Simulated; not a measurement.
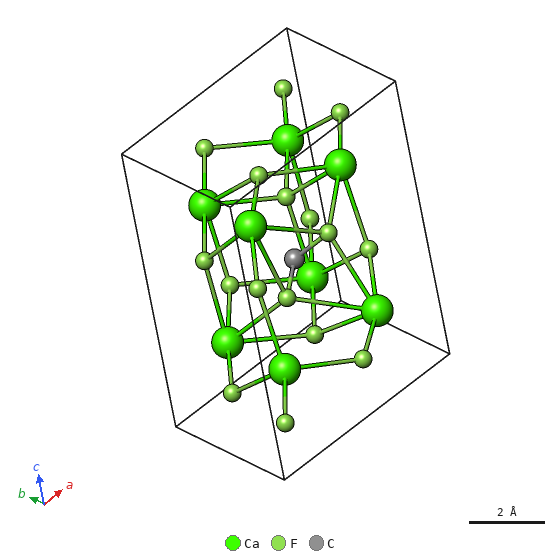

Crystal structure, ball-and-stick style, seen slightly off an axis. The outline marks the supercell. The host is CaF2, in a cell of 24 sites, and the cell carries a charge of +2.

### What defect is present?

An interstitial carbon atom. It is bonded to two F in a bent arrangement at about 1.4 Å.

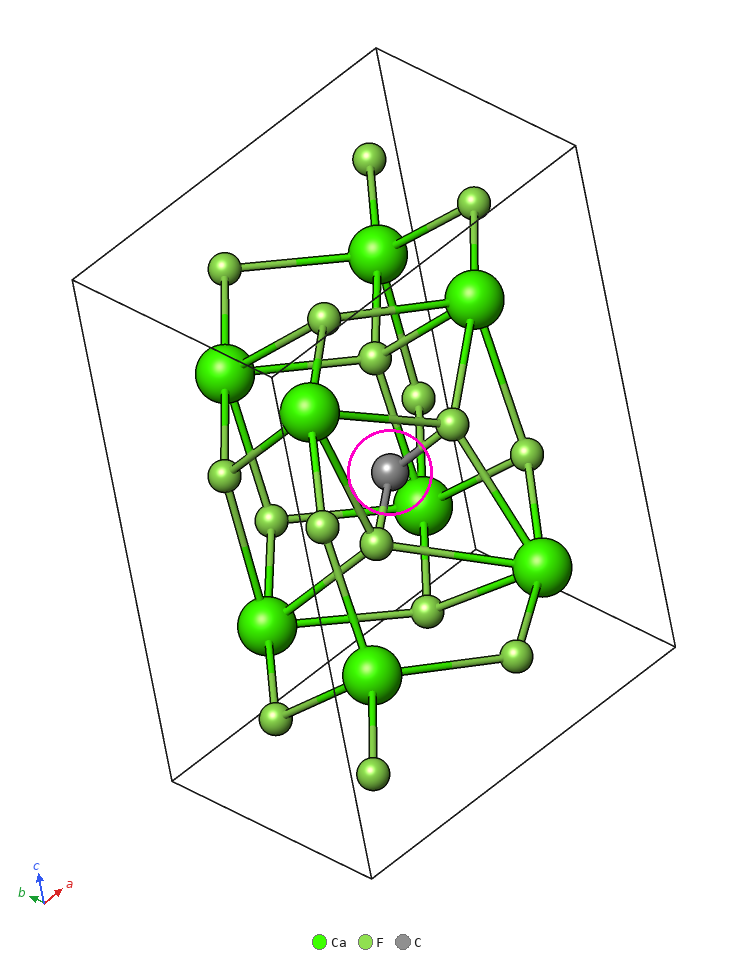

The same cell with a ring at the defect's site.

The atoms were relaxed in the host's cell with the program, DFT PBE, scalar-relativistic, plane waves, PAW.

Run time: the PBE relaxation behind this (25 atoms in its input) needed 31 s (wall time) on 4 threads of virtual AMD Turin (Zen 5), with a peak memory of 1.2 GiB. The machine was shared with other jobs. The program was a development build.
